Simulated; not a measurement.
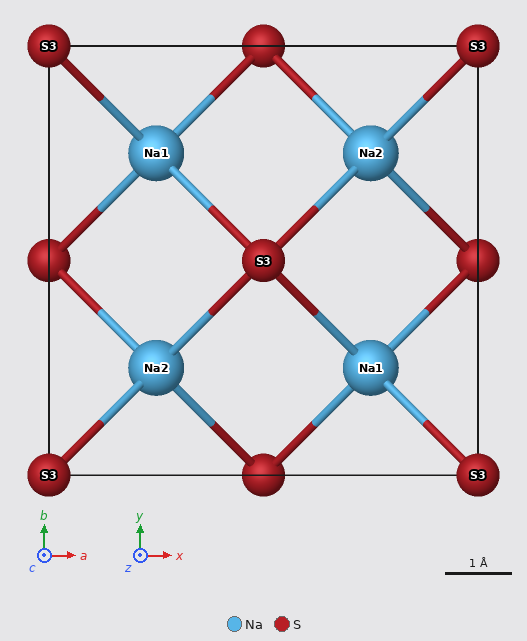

A crystal of Na2S (Fm-3m): the cell is strained equally along x and y and separately along z, with the atoms kept at their fractional coordinates. x, y and z are the Cartesian axes of the input. The picture shows the reference cell. The picture is a ball-and-stick view of the conventional cell (4 times the calculation's cell), seen along the c axis. Lengths and directions refer to the drawn axes.

Theory: DFT PBEsol, scalar-relativistic, plane waves, PAW. Settings: plane-wave cutoff 420 eV; k-point mesh 8 × 8 × 8; occupations gaussian; smearing width 0.05 eV; no spin polarisation. Energies (free energies at the smearing named) are counted from the cell as listed in its source, which wasn't relaxed.

```
CELL_PARAMETERS angstrom
0.00000 3.26300 3.26300
3.26300 0.00000 3.26300
3.26300 3.26300 0.00000
ATOMIC_POSITIONS crystal
Na 0.25000 0.25000 0.25000
Na 0.75000 0.75000 0.75000
S 0.00000 0.00000 0.00000
```

Q: Predict the energy profile on a grid with rows −0.080, −0.040, 0.000, 0.040, 0.080 and columns −0.080, −0.040, 0.000, 0.040, 0.080 (strain along x and y; strain along z).

A: Rows: strain along x and y; columns: strain along z; values in meV/atom.

|  | −0.080 | −0.040 | 0.000 | 0.040 | 0.080 |
| --- | --- | --- | --- | --- | --- |
| −0.080 | 144.9 | 97.3 | 68.9 | 57.9 | 62.5 |
| −0.040 | 58.8 | 28.2 | 13.8 | 13.9 | 27.2 |
| 0.000 | 23.1 | 4.6 | 0.0 | 7.9 | 27.0 |
| 0.040 | 26.8 | 16.5 | 18.5 | 31.5 | 54.2 |
| 0.080 | 60.9 | 56.0 | 62.1 | 78.0 | 102.7 |

In pairs of (strain along x and y; strain along z): the lowest computed point lies at (0.000, 0.000) (0.0 meV/atom), the highest at (−0.080, −0.080) (144.9 meV/atom). The valley is tilted: raising the in-plane strain is made harder by raising the strain along z (cross term 0.36 of the geometric mean of the two curvatures). Over the ranges scanned the energy rises more along the first axis, the in-plane strain. The pressure runs from −4.3 GPa at (0.080, 0.080) to 11.8 GPa at (−0.080, −0.080).

Time and hardware: 25 of the runs behind this (PBEsol single point; inputs of 3 atoms) took 1.3 to 4.3 s of wall time each (median 2.7 s), on one thread of Arm Neoverse V2. Launch command: `dft run input.yaml --threads 1 --pin off --max-ram 2560MiB --backend cpu --events-out ev --progress --plain --runs-dir out`. The hosts were shared, so the times are rough. The program was a development build.
